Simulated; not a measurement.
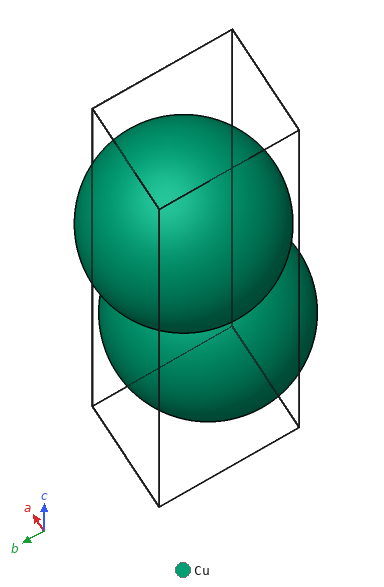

Structure drawing (space-filling), viewed from a general direction. Atoms at the boundary of the conventional unit cell (the box) are drawn once for each face, edge or corner they touch.

Cu, space group P6_3/mmc (No. 194), a = 2.53 Å, b = 2.53 Å, c = 4.13 Å, α = 90.00°, β = 90.00°, γ = 120.00°.

Run with DFT r2SCAN, scalar-relativistic, plane waves, PAW and these settings: a basis cut at 500 eV, k-points about 0.19 Å⁻¹ apart, Gaussian smearing of 0.15 eV, no spin polarisation.

> Classify it as metallic or gapped, with the value.

No gap: in this calculation bands cross the Fermi level.

> State the hydrostatic pressure.

The computed pressure is 0.0 GPa, close to zero. The stress isn't hydrostatic: its largest component is 0.6 GPa in size.

It goes back to a structure listed in the Materials Project. Earlier steps of the study, as a rule a relaxation of our own, may have changed the cell and positions, so they can lie some per cent off the listed ones. An electronic-structure calculation with the program was run on it.

Time and hardware: the r2SCAN single point behind this (4 atoms in its input) took 82 s on 2 threads of Intel Xeon at 2.5 GHz (Skylake/Cascade Lake), with a peak memory of 1.1 GiB. The host was shared with other jobs. The program was a development build.
